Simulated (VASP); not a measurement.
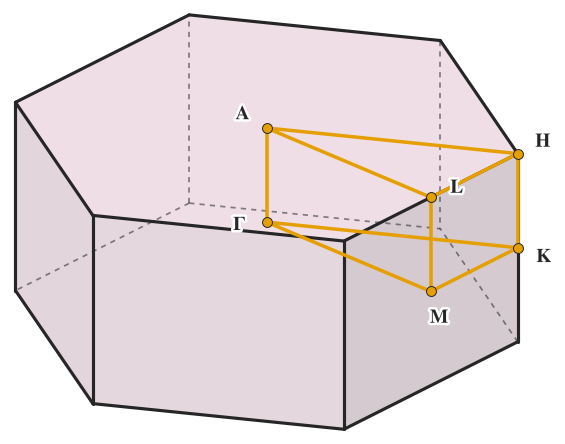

The figure shows the first Brillouin zone with its special points and a band path. Crystal: TaSe2, the end point of a relaxation with VASP Kohn-Sham DFT of a periodic cell, optB86b-vdW, VASP PAW PBE potentials, recommended (VASP). Geometry calculated from the standardised cell; symmetry tolerance 0.002 Å.

Labels and path follow the convention of Hinuma et al. (2017), as computed by seekpath.

### What lattice type do the shape and the labels point to?

A primitive hexagonal lattice (hP; extended symbol hP2). The zone is a hexagonal prism in its combinatorial type: 8 faces (6 with 4 edges, 2 with 6 edges), 18 edges, 12 vertices.

### In which order does the conventional band path visit the special points?

Γ–M–K–Γ–A–L–H–A | L–M | H–K

Timing: the optB86b-vdW cell relaxation behind this (3 atoms in its input) needed 11 min (wall time) on one MPI rank of Intel Xeon 6975P-C (Granite Rapids). Command: `mpirun -np 1 vasp_std > vasp.out`. The host was shared with other jobs, which can slow a run.
